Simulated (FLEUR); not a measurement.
**Energy of HfO2 along an even scaling of the cell**

System: HfO2 (Fm-3m, 3 atoms in the cell).
Method: Kohn-Sham DFT of a periodic cell, PBE, all-electron, no spin polarisation (FLEUR MaX-R8.1 (later development tree)).

The 7 runs differ only in the geometry, by an even scaling of the cell at fixed fractional positions. The structure derives from an entry of the Crystallography Open Database.

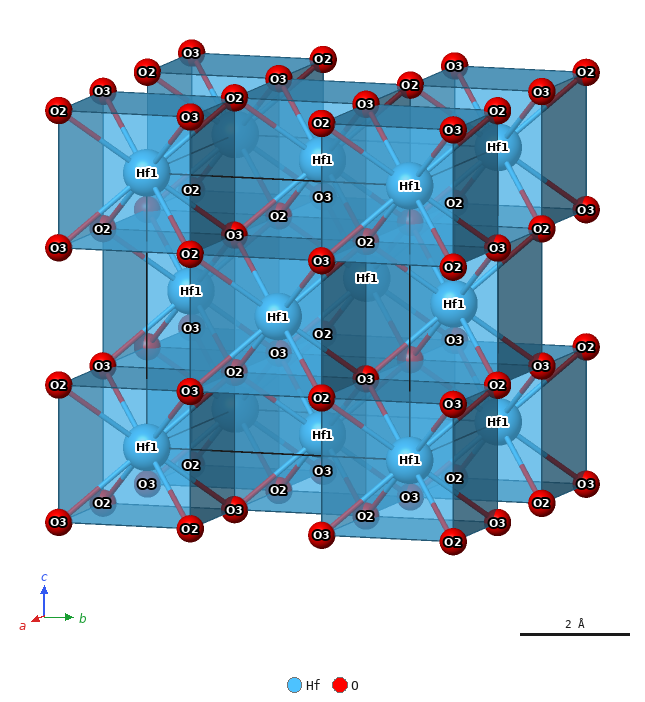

Figure 1. The structure of run 4 (polyhedral view of the cell 4 times as large as that of the calculation, set on its symmetry axes, seen slightly off an axis; polyhedra are completed across the faces of the cell; atoms are numbered from 1 in the order of the input).

## Input of run 4
```
<?xml version="1.0" encoding="UTF-8" standalone="no"?>
<fleurInput fleurInputVersion="0.39">
   <comment>
      HfO2                                                                                                
   </comment>
   <calculationSetup>
      <cutoffs Kmax="4.86" Gmax="15.1" GmaxXC="15.1" numbands="0"/>
      <scfLoop itmax="60" minDistance="0.00001" maxIterBroyd="15" imix="Anderson" alpha="0.05" precondParam="0.0" spinf="2.0" sdNocoIR="T"/>
      <coreElectrons ctail="T" frcor="F" kcrel="0" coretail_lmax="0"/>
      <xcFunctional name="pbe" relativisticCorrections="F"/>
      <magnetism jspins="1"/>
      <soc l_soc="F" theta="0.0" phi="0.0" spav="F"/>
      <expertModes spex="0" secvar="F"/>
      <geometryOptimization l_f="T" forcealpha="1.0" forcemix="BFGS" epsdisp="0.0005" epsforce="0.0002"/>
      <ldaU l_linMix="F" mixParam="0.05" spinf="1.0"/>
   </calculationSetup>
   <cell>
      <bzIntegration valenceElectrons="38.0" mode="hist" fermiSmearingEnergy="0.00183747">
         <kPointListSelection listName="default-1"/>
         <!-- k-points included here -->
         <xi:include xmlns:xi="http://www.w3.org/2001/XInclude" href="kpts.xml"> </xi:include>
      </bzIntegration>
      <!-- symmetry operations included here -->
      <xi:include xmlns:xi="http://www.w3.org/2001/XInclude" href="sym.xml"> </xi:include>
      <bulkLattice scale="1.0">
         <bravaisMatrix>
            <row-1>    0.0000000000000000     4.8329745636645001     4.8329745636645001</row-1>
            <row-2>    4.8329745636645001     0.0000000000000000     4.8329745636645001</row-2>
            <row-3>    4.8329745636645001     4.8329745636645001     0.0000000000000000</row-3>
         </bravaisMatrix>
      </bulkLattice>
   </cell>
   <atomSpecies>
      <species name="Hafnium (Hf)" element="Hf" atomicNumber="72">
         <mtSphere radius="2.32" gridPoints="791" logIncrement="0.017"/>
         <atomicCutoffs lmax="10" lnonsphr="8"/>
         <electronConfig flipSpins="F">
            <coreConfig>(1s1/2) (2s1/2) (2p1/2) (2p3/2) (3s1/2) (3p1/2) (3p3/2) (4s1/2) (3d3/2) (3d5/2) (4p1/2) (4p3/2) (4d3/2) (4d5/2)</coreConfig>
            <valenceConfig>(5s1/2) (5p1/2) (5p3/2) (6s1/2) (4f5/2) (4f7/2) (5d3/2) (5d5/2)</valenceConfig>
            <stateOccupation state="(5d3/2)" spinUp="0.400000" spinDown="0.400000"/>
            <stateOccupation state="(5d5/2)" spinUp="0.600000" spinDown="0.600000"/>
         </electronConfig>
         <energyParameters s="6" p="6" d="5" f="4"/>
         <lo type="SCLO" l="0" n="5" eDeriv="0"/>
         <lo type="SCLO" l="1" n="5" eDeriv="0"/>
         <lo type="SCLO" l="2" n="5" eDeriv="2"/>
         <lo type="SCLO" l="3" n="4" eDeriv="2"/>
      </species>
      <species name="Oxygen (O)" element="O" atomicNumber="8">
         <mtSphere radius="1.44" gridPoints="489" logIncrement="0.022"/>
         <atomicCutoffs lmax="8" lnonsphr="6"/>
         <electronConfig flipSpins="F">
            <coreConfig>(1s1/2)</coreConfig>
            <valenceConfig>(2s1/2) (2p1/2) (2p3/2)</valenceConfig>
            <stateOccupation state="(2p1/2)" spinUp="0.666667" spinDown="0.666667"/>
            <stateOccupation state="(2p3/2)" spinUp="1.333333" spinDown="1.333333"/>
         </electronConfig>
         <energyParameters s="2" p="2" d="3" f="4"/>
         <lo type="SCLO" l="0" n="2" eDeriv="2"/>
         <lo type="SCLO" l="1" n="2" eDeriv="2"/>
         <lo type="SCLO" l="2" n="3" eDeriv="2"/>
      </species>
   </atomSpecies>
   <atomGroups>
      <atomGroup species="Hafnium (Hf)">
         <relPos label="                   1">.0000000000 .0000000000 .0000000000</relPos>
         <force calculate="T" relaxXYZ="TTT"/>
      </atomGroup>
      <atomGroup species="Oxygen (O)">
         <relPos label="                   2">-1.000/4.000 -1.000/4.000 -1.000/4.000</relPos>
         <relPos label="                   3">1.000/4.000 1.000/4.000 1.000/4.000</relPos>
         <force calculate="T" relaxXYZ="TTT"/>
      </atomGroup>
   </atomGroups>
   <output dos="F" band="F" slice="F">
      <checks vchk="F" cdinf="F"/>
      <bandDOS minEnergy="-.5*Htr" maxEnergy="0.5*Htr" sigma="0.015" storeEVData="T"/>
      <vacuumDOS vacdos="F" integ="F" star="F" nstars="0" locx1="0.0" locy1="0.0" locx2="0.0" locy2="0.0" nstm="0" tworkf="0.0"/>
      <unfoldingBand unfoldBand="F" supercellX="1" supercellY="1" supercellZ="1"/>
      <plotting iplot="0" polar="F">
         <plot TwoD="T" vec1="  1.0  0.0  0.0" vec2="  0.0  1.0  0.0" vec3="  0.0  0.0  1.0" zero="  0.0  0.0  0.0" file="plot"/>
      </plotting>
      <chargeDensitySlicing numkpt="0" minEigenval="0.0" maxEigenval="0.0" nnne="0" pallst="F"/>
      <specialOutput eonly="F"/>
      <moessbauerParams electricFieldGradient="T" isomerShift="T" coreHyperfine="T" valenceHyperfine="T"/>
      <magneticCircularDichroism mcd="F" energyLo="-10.0" energyUp="0.0"/>
   </output>
  <!-- We include the file relax.xml here to enable relaxations (see documentation) -->
  <xi:include xmlns:xi="http://www.w3.org/2001/XInclude" href="relax.xml"> <xi:fallback/> </xi:include>
</fleurInput>
```

Command:
```bash
inpgen -f crystal.txt -profile fastHighL; fleur_MPI
```

Lattice vectors (Å) and fractional positions of run 4:
```
   0.000000    2.557500    2.557500
   2.557500    0.000000    2.557500
   2.557500    2.557500    0.000000
Hf  0.000000  0.000000  0.000000
O   0.750000  0.750000  0.750000
O   0.250000  0.250000  0.250000
```

Run 2 has the same physical settings and fractional positions; its lattice vectors (Å) are:
```
   0.000000    2.522935    2.522935
   2.522935    0.000000    2.522935
   2.522935    2.522935    0.000000
```

## Results, with one run withheld

| run | volume per atom (Å³) | free energy per atom, from the lowest run given (meV) | gap on the mesh (eV) |
| --- | --- | --- | --- |
| 1 | 10.483 | 22.27 | 3.98 |
| 2 | 10.706 | ? | ? |
| 3 | 10.929 | 0.05 | 3.87 |
| 4 | 11.152 | 0.00 | 3.82 |
| 5 | 11.375 | 6.92 | 3.77 |
| 6 | 11.598 | 19.53 | 3.71 |
| 7 | 11.821 | 37.37 | 3.66 |

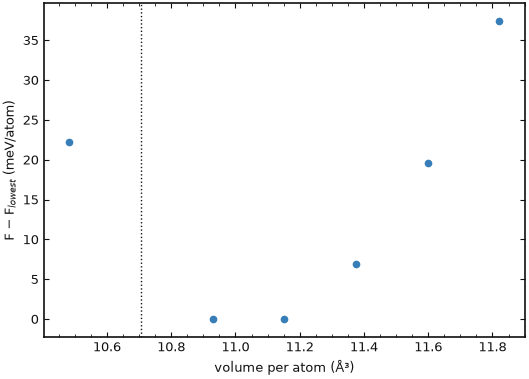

Figure 2. Free energy per atom of the runs given; the dotted line marks run 2.

Estimate the energy of run 2 from the others.

A cubic polynomial in V^(−2/3) (the Birch–Murnaghan form), fitted to the 6 runs given, misses them by at most 0.14 meV per atom. With x = V^(−2/3) − 0.19963 Å⁻², it reads F = 1.3259 − 1998.7 x + 4.6614e+05 x² + 3.3316e+05 x³ (meV per atom). At run 2 it gives 7.06 meV per atom, and the run itself gives 7.11. The fit has its minimum at 11.034 Å³ per atom, where V d²F/dV² gives 246 GPa: the bulk modulus at this level, since symmetry fixes the shape and the positions. The gap on the mesh goes, without turning, from 3.98 eV in run 1 to 3.66 eV in run 7; run 2 has 3.93 eV. These are gaps of this functional on this mesh, which can miss the band edges; they aren't the measured gap.

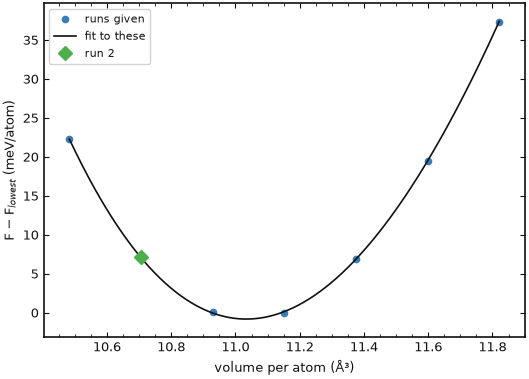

Figure 3. The fit and the withheld run.

## Output (run 2)
```
Welcome to FLEUR        (www.flapw.de)
      MaX-Release 8.1          (www.max-centre.eu)

 ========== k-point set info ==========
 Selected k-point list: default-1
 k-point list type: mesh
 9 x 9 x 9
 Number of k points: 35

 ------------Calculation Setup---------------------------
 Number of MPI-tasks      :            1
 Number of PE/node        :            1
 Number of OMP-threads    :            1
 Most efficient MPI parallelization for:
           1           5           7          35
 Additional eigenvalue parallelization possible
 Number of basis functions:          516
 Approximate size of matrices (H+S) per k-point:         0.004 GB
 --------------------------------------------------------

 Iteration:     1   Distance:      32.94617051 me/bohr^3

 Iteration:     2   Distance:      28.11593846 me/bohr^3

 Iteration:     3   Distance:       9.50798500 me/bohr^3

 Iteration:     4   Distance:       9.12997419 me/bohr^3

 Iteration:     5   Distance:       4.96426693 me/bohr^3

 Iteration:     6   Distance:       1.34472461 me/bohr^3

 Iteration:     7   Distance:       0.86166070 me/bohr^3

 Iteration:     8   Distance:       0.12059192 me/bohr^3

 Iteration:     9   Distance:       0.09793406 me/bohr^3

 Iteration:    10   Distance:       0.02635831 me/bohr^3

 Iteration:    11   Distance:       0.01901583 me/bohr^3

 Iteration:    12   Distance:       0.00270330 me/bohr^3

 Iteration:    13   Distance:       0.00036674 me/bohr^3

 Iteration:    14   Distance:       0.00015077 me/bohr^3

 Iteration:    15   Distance:       0.00002354 me/bohr^3

 Iteration:    16   Distance:       0.00001997 me/bohr^3

 Iteration:    17   Distance:       0.00000955 me/bohr^3

 ********************************************************************
 Run finished successfully
 Stop message:
   all done
 ********************************************************************
```

Notes: Spin–orbit coupling is left out, which matters for Hf.

Wall-clock times with 3 atoms in the input: PBE equation of state (6 runs), 53 to 63 s each; PBE single point, 90 s. They ran on one thread of Arm Neoverse V1. The times give a sense of scale, and aren't a controlled comparison. The hosts were shared, so the times are rough.
